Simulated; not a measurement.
Sn: several calculations on one system

### Relaxation

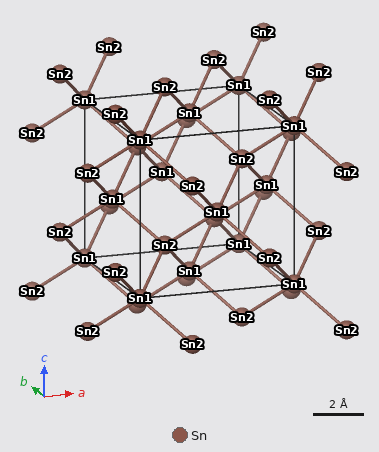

This is the input geometry for a relaxation of solid Sn (set up in Fd-3m). Style: ball-and-stick. Shown: the conventional cell (4 times the calculation's cell), slightly off an axis. Lengths and directions refer to the drawn axes.

These are results of DFT PBEsol, scalar-relativistic, plane waves, PAW, not measurements.

Input file:
```yaml
crystal:
  lattice:
    - [0.0, 3.284986997, 3.284986997]
    - [3.284986997, 0.0, 3.284986997]
    - [3.284986997, 3.284986997, 0.0]
  atoms:
    - { symbol: Sn, position: [0.0, 0.0, 0.0] }
    - { symbol: Sn, position: [0.25, 0.25, 0.25] }
basis:
  ecutwfc: 420
kpoints:
  mp_grid: { grid: [12, 12, 12] }
hamiltonian:
  xc: pbesol
scf:
  occupations: { method: gaussian, width: 0.1 }
output:
  forces: true
  stress: true
  eigenvalues: true
  write_density: true
  write_potential: true
  elf: true
  volumetric_format: npy
relax:
  adjacent_minimum: "off"
  f_tol: 0.005
  max_steps: 80
  cell: { stress_tol: 0.05 }
```

Command:
```bash
dft run input.yaml --threads 1 --pin off --max-ram 2560MiB --backend cpu --events-out ev --progress --plain --runs-dir out
```

Where does the relaxation end?

Answer. The energy falls by 0.8 meV per atom in 2 accepted moves (3 points after the start). All forces vanish by symmetry, so only the cell relaxes. Pressure: −0.54 GPa at the start and −0.01 GPa at the end. At 1 point the geometry stayed and the basis and grid were re-selected for the new cell (energy shift of 0.1 meV per atom at most each time). The atoms keep their places relative to the cell (all moves are under 0.005 Å). The drawn cell changes as follows: a = b = c 6.570 → 6.541 Å (−0.4 %); the volume changes by −1.3 %. Some distances before and after: Sn1–Sn2 2.845 → 2.832 Å. The space group stays Fd-3m (No. 227).

History of the run:

| step | E − E(0), meV/atom | pressure, GPa | volume, Å³/atom | note |
| --- | --- | --- | --- | --- |
| 0 | 0.00 | -0.54 | 35.449 |  |
| 1 | -0.76 | 0.25 | 34.761 |  |
| 2 | -0.89 | -0.01 | 34.977 |  |
| 3 | -0.82 | -0.01 | 34.977 | same geometry, new basis |

### Relaxation

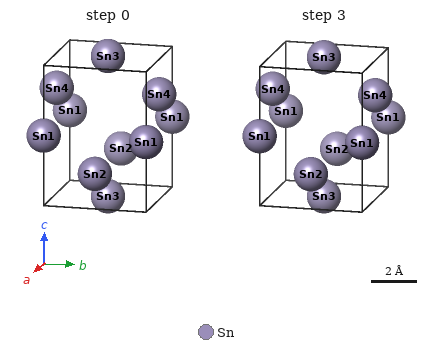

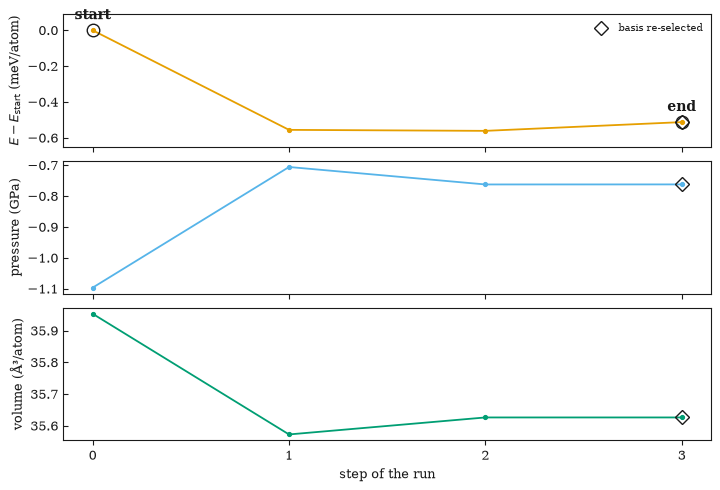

First and last geometry of a relaxation of crystalline Sn (set up in I4_1/amd), with the history of the run. A spheres-only model of the cell of the calculation, seen slightly off an axis.

Case: biaxial strain in the a-b plane of +2.0 %; c and atoms relaxed.

These are results of an electronic-structure code, DFT PBEsol, scalar-relativistic, plane waves, PAW, not measurements. (plane-wave cutoff 420 eV; k-point mesh 12 × 12 × 8; occupations gaussian; smearing width 0.1 eV; no spin polarisation; cell relaxed at fixed a, b, gamma; force threshold 0.008 eV/Å; at most 40 steps)

### Read the history and describe the run.

It converged. After 2 accepted moves (3 points after the start) the energy has fallen by 0.5 meV per atom. All forces vanish by symmetry, so only the cell relaxes. Pressure: −1.10 GPa at the start and −0.76 GPa at the end. The SCF was repeated once at an unchanged geometry on a basis and grid sized afresh for the cell, which shifted the energy by less than 0.05 meV per atom at most. No atom moves by more than 0.005 Å relative to the cell. The volume changes by −0.9 %, with a = b unchanged at 4.717 Å, c 6.462 → 6.403 Å (−0.9 %). Near-neighbour distances that change, for instance: Sn1–Sn2 2.859 → 2.851 Å. The run took 3.8 min on 1 thread of Intel(R) Xeon(R) Platinum 8259CL CPU @ 2.50GHz (Skylake/Cascade Lake), with other jobs on the host, peak memory 0.79 GiB.

### A change

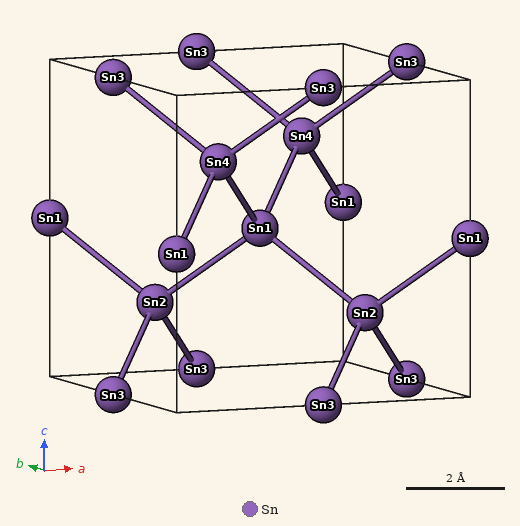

The starting point is a crystal of Sn (set up in Fd-3m). The picture is a ball-and-stick view of the conventional cell (2 times the calculation's cell), seen slightly off an axis. Lengths and directions refer to the drawn axes.

Computed with DFT PBEsol, scalar-relativistic, plane waves, PAW. Settings: plane-wave cutoff 420 eV; k-point mesh 12 × 12 × 8; occupations gaussian; smearing width 0.1 eV; no spin polarisation.

Change: Biaxial strain in the a–b plane, −2.0 %, is applied. The c axis and the atoms are relaxed.

Question: What is the effect?

Answer: It costs 5.5 meV per atom. The pressure goes from 0.0 to 0.9 GPa. The principal stresses (compression positive) are 0.0 GPa along c and 1.3 GPa across it. The drawn cell changes as follows: a = b 6.541 → 6.410 Å (−2.0 %), c 6.541 → 6.669 Å (+2.0 %); the volume changes by −2.1 %. The atoms keep their places relative to the cell (all moves are under 0.005 Å). Among the bonded contacts that change: Sn–Sn 2.832 → 2.813 Å. The space group (tolerance 0.01 Å) goes from Fd-3m (No. 227) to I4_1/amd (No. 141).

Drawn alike, the variant:

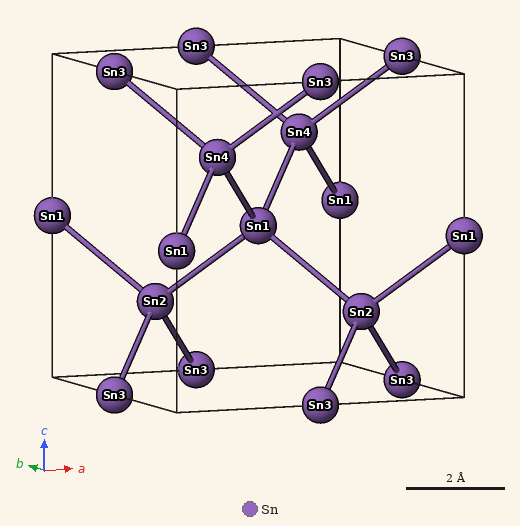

### Series

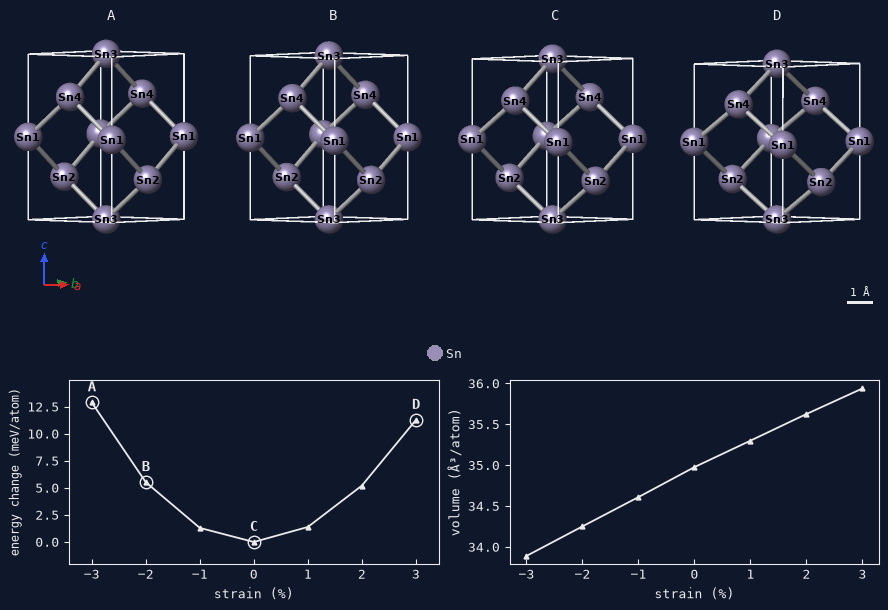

Members of a series of calculations on crystalline Sn (set up in Fd-3m), marked on the first curve. The picture is a ball-and-stick view of the cell of the calculation, seen from a free direction.

All numbers below come from an electronic-structure code, DFT PBEsol, scalar-relativistic, plane waves, PAW. Set-up: plane-wave cutoff 420 eV; k-point mesh 12 × 12 × 8; occupations gaussian; smearing width 0.1 eV; no spin polarisation.

Question: Which kind of strain is it, and how does the structure respond?

Answer: Biaxial strain in the a–b plane, c and atoms relaxed. A (strain −3.0 %): energy change 12.9 meV/atom, volume 33.89 Å³ per atom. B (strain −2.0 %): energy change 5.5 meV/atom, volume 34.25 Å³ per atom. C (strain 0.0 %): energy change 0.0 meV/atom, volume 34.98 Å³ per atom. D (strain 3.0 %): energy change 11.3 meV/atom, volume 35.94 Å³ per atom. The rest compares A with D. The drawn cell changes as follows: a = b 4.486 → 4.764 Å (+6.2 %), c 6.736 → 6.335 Å (−5.9 %); the volume changes by +6.0 %. Among the bonded contacts that change: Sn–Sn 2.805 → 2.860 Å.
